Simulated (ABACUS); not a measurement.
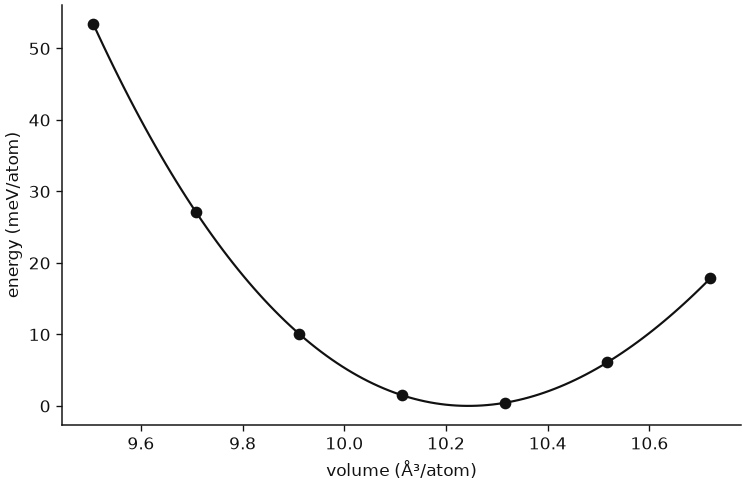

The picture above shows the energy against volume.

Calculation (ABACUS 3.10.1): DFT in plane waves or numerical atomic orbitals with pseudopotentials, no spin polarisation; energies at scaled volumes of the given cell, shape and fractions fixed, counted from the fit's minimum, third-order Birch-Murnaghan fit. Level: PBE.

For which of these solids was it computed?
A. AlP, F-43m (No. 216)
B. BRh, P6_3/mmc (No. 194)
C. YGa₂, P6/mmm (No. 191)
D. HfN, P6_3/mmc (No. 194)

B, BRh: energy from 0.43 meV/atom to 53.47 meV/atom, V0 10.24 Å³/atom, B0 281 GPa. The others give: YGa₂, energy from 0.04 meV/atom to 22.40 meV/atom, V0 21.16 Å³/atom, B0 77.2 GPa; AlP, energy from 0.90 meV/atom to 50.95 meV/atom, V0 20.92 Å³/atom, B0 81.7 GPa; HfN, energy from 0.00 meV/atom to 67.84 meV/atom, V0 11.75 Å³/atom, B0 260 GPa.

For AlP, limits of the calculation: home made orbitals.

For BRh, limits of the calculation: the atomic fractions, and in a volume scan the shape, are frozen while scaling, which makes layered, chain and framework solids too stiff.

For HfN, limits of the calculation: the atomic fractions, and in a volume scan the shape, are frozen while scaling, which makes layered, chain and framework solids too stiff.

For YGa₂, limits of the calculation: the atomic fractions, and in a volume scan the shape, are frozen while scaling, which makes layered, chain and framework solids too stiff.

Timing: 28 of the runs behind this (PBE equation of state; inputs of 2 to 4 atoms) took 7 s to 2.5 min of wall time each (median 15 s), on 4 MPI ranks of various AMD EPYC and Intel Xeon processors. Launch command of the longest: `OMP_NUM_THREADS=1 mpirun -np 4 abacus > log`. The hosts were shared with other jobs.
